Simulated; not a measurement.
# TaRu: 7 runs along one coordinate

System: TaRu (Amm2, 2 atoms in the cell).
Method: DFT r2SCAN, scalar-relativistic, plane waves, PAW, no spin polarisation.

The 7 runs differ only in the geometry, by a shift of atoms along one path in a fixed cell. The shift s is measured from run 4: Ru2 moves along the Cartesian direction (0.71, −0.71, 0.00). The structure derives from an entry of the Crystallography Open Database.

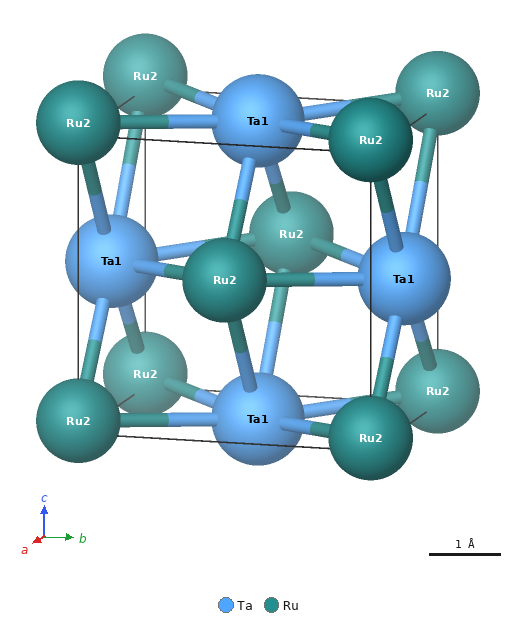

Figure 1. The structure of run 4 (ball-and-stick view of the cell 2 times as large as that of the calculation, set on its symmetry axes, seen slightly off an axis; atoms are numbered from 1 in the order of the input). An atom can appear more than once, as a periodic image.

### Input of run 4
```yaml
crystal:
  lattice:
    - [3.053, 0.0, 0.0]
    - [0.0, 3.053, 0.0]
    - [0.0, 0.0, 3.389]
  atoms:
    - { symbol: Ta, position: [0.5, 0.5, 0.5] }
    - { symbol: Ru, position: [0.0434269641, -0.0434269641, 0.0] }
basis:
  ecutwfc: 500
kpoints:
  mp_grid: { grid: [16, 16, 14] }
hamiltonian:
  xc: r2scan
scf:
  occupations: { method: gaussian, width: 0.15 }
output:
  forces: true
  stress: true
  eigenvalues: true
```

Command:
```bash
dft run input.yaml --threads 1 --pin off --max-ram 2560MiB --backend cpu --events-out ev --progress --plain --runs-dir out
```

Run 2 differs from it as follows:
```diff
-    - { symbol: Ru, position: [0.0434269641, -0.0434269641, 0.0] }
+    - { symbol: Ru, position: [0.0144756547, -0.0144756547, 0.0] }
```

### Results, with one run withheld

```tsv
run	shift s of Ru2 (Å)	free energy per atom, from the lowest run given (meV)	pressure (GPa)	force along the path (eV/Å)
1	−0.6875	351.09	18.45	3.196
2	−0.1250	?	?	?
3	−0.0625	0.00	−0.07	−0.700
4	0.0000	27.77	1.40	−1.083
5	0.1250	121.18	6.25	−1.898
6	0.1875	186.02	9.68	−2.241
7	0.2500	261.20	13.74	−2.601
```

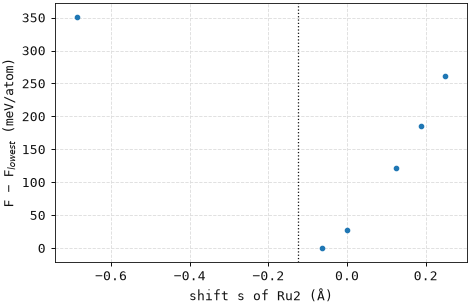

Figure 2. Free energy per atom of the runs given; the dotted line marks run 2.

What should run 2 give?

A cubic polynomial in the coordinate, fitted to the 6 runs given, misses them by at most 0.60 meV per atom. With x = s + 0.0312, it reads F = 12.536 + 460.52 x + 1503.9 x² + 24.706 x³ (meV per atom). At run 2 it gives −17.45 meV per atom, and the run itself gives −16.25. The slope of the fit gives a force −dF/ds of −0.358 eV/Å along the path (summed over the atoms that move), and the printed forces give −0.343 eV/Å. The fit has its minimum at s = −0.1849 Å.

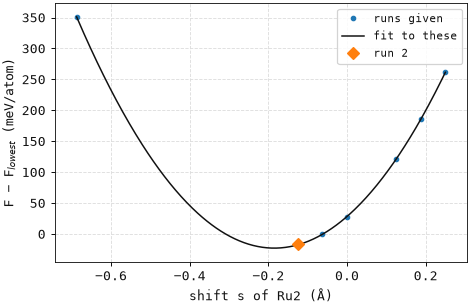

Figure 3. The fit and the withheld run.

### Output, shortened to warnings, some set-up lines, iterations and results (run 2)
```
Basis set: ecut = 500 eV, 805 PW (Γ), exchange–correlation on 96×96×100 points (64 copies of the dense FFT grid, shifted against one another)
Symmetry: 4 space group operations
k-points: 584 of 3584 (time reversal used)
Initial density: superposition of atomic densities (neutral atoms: chi_scale 0, normalization atom), corrected by the library's trained network
[...]
SCF iter   1: F=—  HF=-15835.707751 eV  |F-HF|=—  |Δ(HF+E_count)|=         —  Δρ=8.34e-3  dr2=9.58e-3  dr2_τ=3.20e-2  ethr=1.77e-3  ⟨swp⟩=4.9  Hψ=48027  notcnv=0
SCF iter   2: F=—  HF=-15835.728103 eV  |F-HF|=—  |Δ(HF+E_count)|=   2.04e-2  Δρ=5.28e-3  dr2=6.07e-3  dr2_τ=3.03e-4  ethr=3.30e-5  ⟨swp⟩=2.1  Hψ=23586  notcnv=0
SCF iter   3: F=—  HF=-15835.738477 eV  |F-HF|=—  |Δ(HF+E_count)|=   1.04e-2  Δρ=1.18e-2  dr2=7.98e-2  dr2_τ=5.63e-3  ethr=2.09e-5  ⟨swp⟩=2.2  Hψ=16946  notcnv=0  recentre
SCF iter   4: F=—  HF=-15835.728496 eV  |F-HF|=—  |Δ(HF+E_count)|=   9.98e-3  Δρ=1.17e-3  dr2=3.06e-4  dr2_τ=4.48e-5  ethr=2.09e-5  ⟨swp⟩=2.8  Hψ=19514  notcnv=0
SCF iter   5: F=—  HF=-15835.728544 eV  |F-HF|=—  |Δ(HF+E_count)|=   4.76e-5  Δρ=4.16e-4  dr2=8.52e-5  dr2_τ=5.98e-6  ethr=1.06e-6  ⟨swp⟩=2.2  Hψ=16344  notcnv=0
SCF iter   6: F=—  HF=-15835.728548 eV  |F-HF|=—  |Δ(HF+E_count)|=   3.70e-6  Δρ=1.74e-4  dr2=1.55e-5  dr2_τ=3.57e-7  ethr=2.94e-7  ⟨swp⟩=1.0  Hψ=11090  notcnv=0
SCF iter   7: F=—  HF=-15835.728547 eV  |F-HF|=—  |Δ(HF+E_count)|=   2.79e-7  Δρ=4.88e-5  dr2=1.12e-6  dr2_τ=3.67e-8  ethr=5.34e-8  ⟨swp⟩=1.1  Hψ=11068  notcnv=0
SCF iter   8: F=-15835.728547 eV  HF=-15835.728547 eV  |F-HF|=1.37e-8  |Δ(HF+E_count)|=   1.04e-8  Δρ=8.71e-6  dr2=2.51e-8  dr2_τ=2.00e-9  ethr=3.45e-10  ⟨swp⟩=4.3  Hψ=45423  …
SCF 1 converged in 8 iterations: F = -15835.728547 eV  dr2 = 2.51e-8
SCF converged after 8 iterations
Free energy (F): -15835.728547 eV
Harris-Foulkes:  -15835.728547 eV  (|F-HF|=1.37e-8)
Internal energy: -15835.708695 eV  (E = F + TS)
E sigma→0 (E₀):  -15835.718621 eV
Entropy (-TS):   -0.019853 eV (-9.926 meV/atom)
Fermi energy:    21.405604 eV
--- Per-component energies (eV) ---
  E_band       = -200.476435
  E_kinetic    = 881.084241
  E_local      = -1923.576639  (includes V_loc(G=0)·N_el)
  E_nonlocal   = 357.197969
  E_hartree    = 646.533561
  E_xc         = -388.984167
  E_vxc        = -489.452336  (∫ρ·V_xc dr)
  E_paw        = -11901.839416  (= ΣΔE_a)
  E_vpaw       = -348.844382  (= ΣTr[D̂ρ^β])
  E_aug_tail   = 0.000166  (compensation charges beyond the density's cutoff)
  E_vtau       = 30.051606  (kinetic-family band-sum trace: ∫τ·v_τ [+ j·A + Jᵃ·Aᵃ] dr)
  E_ewald      = -3505.057173
  E_core_change = -1.067236  (= ΣΔE_core)
  E_smearing   = -0.019853  (= −TS)
  E_closure    = -0.000000  (closes the sum)
  Σ components = -15835.728547   (vs F -15835.728547, Δ=0.00e0)
--- Forces (eV/Å), atoms counted from 1 ---
  atom   1  Ta     0.24258715    -0.24258715     0.00000000
  atom   2  Ru    -0.24257516     0.24257516     0.00000000
  max |Σ_I F_I| component: 1.20e-5 eV/Å
--- Stress (GPa, compression-positive) ---
       -1.302786      -0.057302       0.000000
       -0.057302      -1.302786       0.000000
        0.000000       0.000000      -0.269204
  P = ⅓ Tr σ = -0.9583 GPa (-9.583 kbar)
```

Notes: Spin–orbit coupling is left out, which matters for Ta.

Timing: 7 timed runs behind this (r2SCAN single point; inputs of 2 atoms) took 41 to 50 s of wall time each (median 45 s), on one thread of Intel Xeon Platinum 8488C (Sapphire Rapids). The hosts were shared, and the program was a development build.
